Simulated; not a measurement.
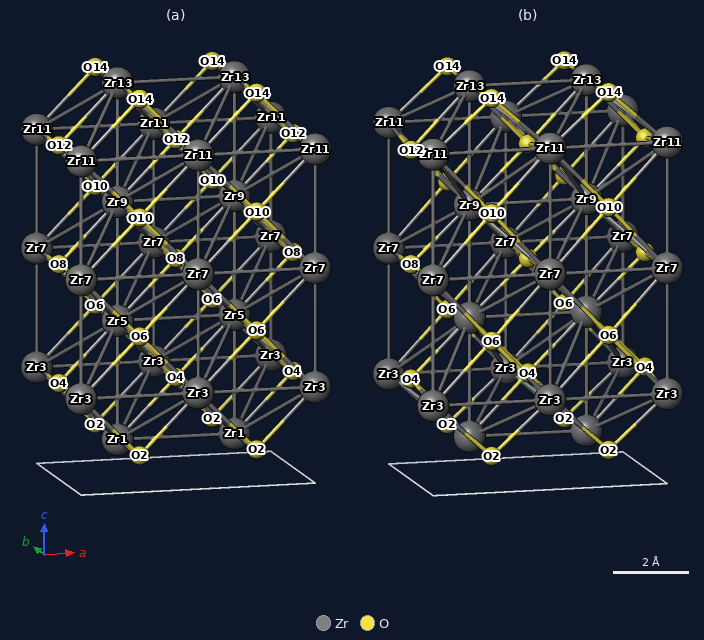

Left: a (1 1 0) slab of ZrO as cut from the relaxed bulk. Right: the same structure after one change, at the same scale. Style: ball-and-stick. Shown: the 2 × 1 repeat of the cell, outlined in the plane, without the vacuum, slightly off an axis.

Theory: DFT r2SCAN, scalar-relativistic, plane waves, PAW. Set-up: plane-wave cutoff 500 eV; occupations gaussian; smearing width 0.1 eV; no spin polarisation. The k-mesh is chosen for each cell (11×8×21, 11×8×1).

The atoms of the slab are relaxed at the bulk's in-plane cell.

How do the computed properties respond?

Answer. The surface energy (mean of the two faces) falls from 1.60 to 1.47 J/m². The top spacing, between the ZrO and ZrO planes, goes from 1.62 to 1.55 Å (−4.1 %), the bottom one (ZrO to ZrO) from 1.62 to 1.55 Å (−4.1 %). The top plane rumples by 0.10 Å. The cell stays as it was. The largest moves relative to the layer's centre, 0.19 Å, are those of Zr3 and Zr11. Zr11 goes along the normal (+c). Largest moves by element: Zr 0.19 Å, O 0.12 Å. Near-neighbour distances before and after: Zr–Zr 3.235 → 3.068 to 3.423 Å, O–Zr 2.287 → 2.168 to 2.374 Å.

Wall-clock times, where recorded: r2SCAN single point (2 runs, 2 to 14 atoms), 59 s to 4.2 min each; r2SCAN relaxation (14 atoms), 22 min. They ran on one thread (processor not recorded). The times give a sense of scale, and aren't a controlled comparison. The program was a development build.
